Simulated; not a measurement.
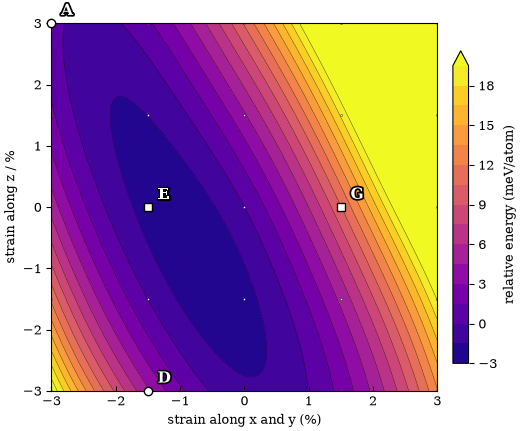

ScAl (Pm-3m, No. 221; 2 atoms in the cell). The cell is strained homogeneously, by one strain along x and y and another along z, with fractional coordinates fixed (x, y and z along the cube axes). Coordinates scanned: (1) strain along x and y; (2) strain along z. The scan uses a 5 × 5 grid. Points are written as (first, second). Energies are in meV/atom, from the unstrained cell. The reference cell is the one listed in the database, not relaxed at this level. The calculation used DFT PBEsol, scalar-relativistic, plane waves, PAW. Settings: cutoff 420 eV, k-mesh 14×14×14, gaussian smearing 0.15 eV, no spin polarisation.

Drawn: filled contours, dots at the grid points, one colour for all values above the top of the scale, lettered points. Between grid points the surface is interpolated.

**Is E the lowest point of the computed grid?**

Yes. E, at (−1.5 %, 0.0 %), has the lowest energy of the grid.

**Rank the lettered points by energy, lowest first.**

E (−2.0 meV/atom), A (0.6 meV/atom), D (4.8 meV/atom), G (10.4 meV/atom).
